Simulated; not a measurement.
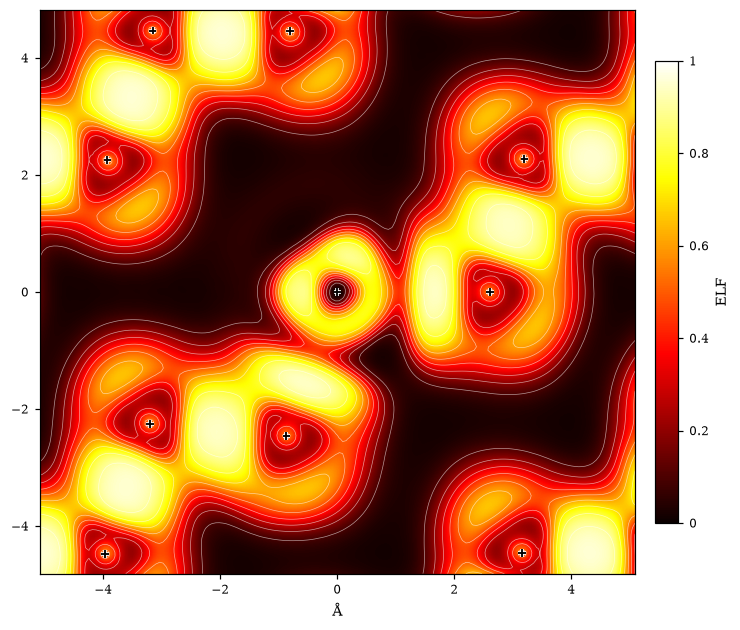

The ELF on a plane through atoms (crosses mark nuclei in the plane).

All numbers below come from DFT PBE, scalar-relativistic, plane waves, PAW.

Candidates:
A. In$_{16}$O$_{23}$ (cell charge +1, with a compensating background) (cell with a defect), a = 8.10 Å, b = 8.10 Å, c = 8.10 Å, α = 86.97°, β = 86.97°, γ = 86.97°. Spin-polarised.
B. ZrSi$_{31}$ (cell with a defect), a = 9.47 Å, b = 9.47 Å, c = 9.47 Å, α = 109.47°, β = 109.47°, γ = 109.47°. 
C. Si$_{31}$Sn (cell with a defect), a = 9.47 Å, b = 9.47 Å, c = 9.47 Å, α = 109.47°, β = 109.47°, γ = 109.47°. 

### Which candidate gave the map?

Candidate B: ZrSi$_{31}$ on the (11̄0) plane of the calculation cell, which holds Zr and Si. Si–Si (2.34 Å): the ELF peaks at about 0.95 between the atoms; a covalent bond. Zr–Si (2.61 Å): the ELF peaks at about 0.95 in the valence shell of Si, 0.9 Å from its nucleus, and is about 0.75 at the midpoint.

Time and hardware: 3 timed runs behind this (PBE relaxation; inputs of 32 to 39 atoms) took 13 s to 2.1 min of wall time each, on 8 threads of Arm Neoverse V1 or Arm Neoverse V2. The hosts were shared, and the program was a development build.
